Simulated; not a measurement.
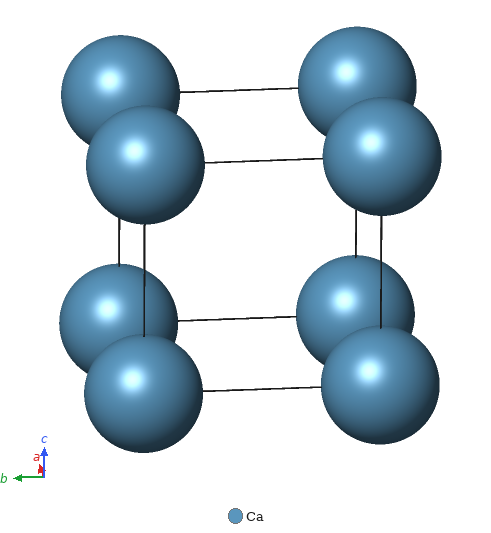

View from a general direction, drawn as a spheres-only model. Thin lines show the unit cell, with boundary atoms drawn in all their periodic places.

- The element is calcium.
- Strictly the space group is C2/m (No. 12, within 0.01 Å). It is a distorted form of a primitive cubic structure, space group Pm-3m (No. 221) within 0.25 Å: simple cubic (α-Po type).
- The cell holds one atom.
- Ca sits among six Ca in an octahedral arrangement.

Origin of the cell: a structure listed in the Materials Project. Earlier steps of the study may have refined or changed the cell and positions. It went into a calculation with the program.

Timing: the PBE single point with spin-orbit coupling behind this needed 5.8 s of wall time on one thread (processor not recorded). The program was a development build.
